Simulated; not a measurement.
System: TiC, space group Fm-3m (No. 225).

The given structure:
```
CELL_PARAMETERS angstrom
0.00000 2.16400 2.16400
2.16400 0.00000 2.16400
2.16400 2.16400 0.00000
ATOMIC_POSITIONS crystal
Ti 0.00000 0.00000 0.00000
C 0.50000 0.50000 0.50000
```

Method: one atom of a crystal moved over a plane, all else fixed, by plane-wave density functional theory with PAW datasets, free energies less that of the undisturbed cell. Level: PBE, no spin polarisation.

- wave cutoff: 420 eV
- k mesh: 18×18×18
- occupations: Gaussian
- smearing width: 0.15 eV
- k shift: (0, 0, 0) (mesh steps)
- start: as given
- moved atom: 1
- direction 1: (0.7071, 0.7071, 0) (Cartesian unit vector)
- direction 2: (0, 0, 1) (Cartesian unit vector)

Describe the result: the map of the energy change over displacement d2 and displacement d1. The grid: displacement d2 −0.2, −0.1, 0, 0.1, 0.2 Å; displacement d1 −0.2, −0.1, 0, 0.1, 0.2 Å.

At the origin the energy is lower than all eight neighbouring grid points, so a minimum lies at or close to the given structure. The energy change is least, 0.0000 eV/cell, at displacement d2 of 0 Å and displacement d1 of 0 Å, and largest, 0.3334 eV/cell, at displacement d2 of −0.2 Å and displacement d1 of −0.2 Å (and at equivalent points).

Energy change (eV/cell); rows displacement d1 (Å), columns displacement d2 (Å):
```tsv
	-0.2	-0.1	0	0.1	0.2
-0.2	0.3334	0.2109	0.1758	0.2109	0.3334
-0.1	0.2242	0.0885	0.0457	0.0885	0.2242
0	0.1869	0.0463	0.0000	0.0463	0.1869
0.1	0.2242	0.0885	0.0457	0.0885	0.2242
0.2	0.3334	0.2109	0.1758	0.2109	0.3334
```

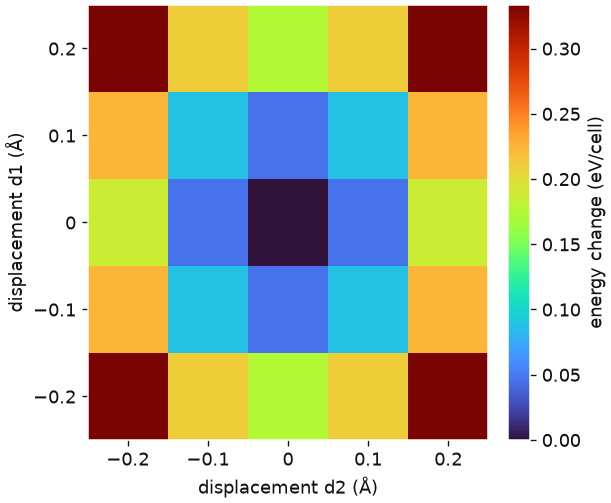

Note: reference crystal is not relaxed.

Cost: 9 of the runs behind this (PBE single point; inputs of 2 atoms) took 2.6 to 23 s of wall time each (median 9.1 s), on one thread of Arm Neoverse V2 or Intel Xeon 6975P-C (Granite Rapids). Launch command: `dft run input.yaml --threads 1 --pin off --max-ram 2560MiB --backend cpu --events-out ev --progress --plain --runs-dir out`. The hosts were shared, and the program was a development build.
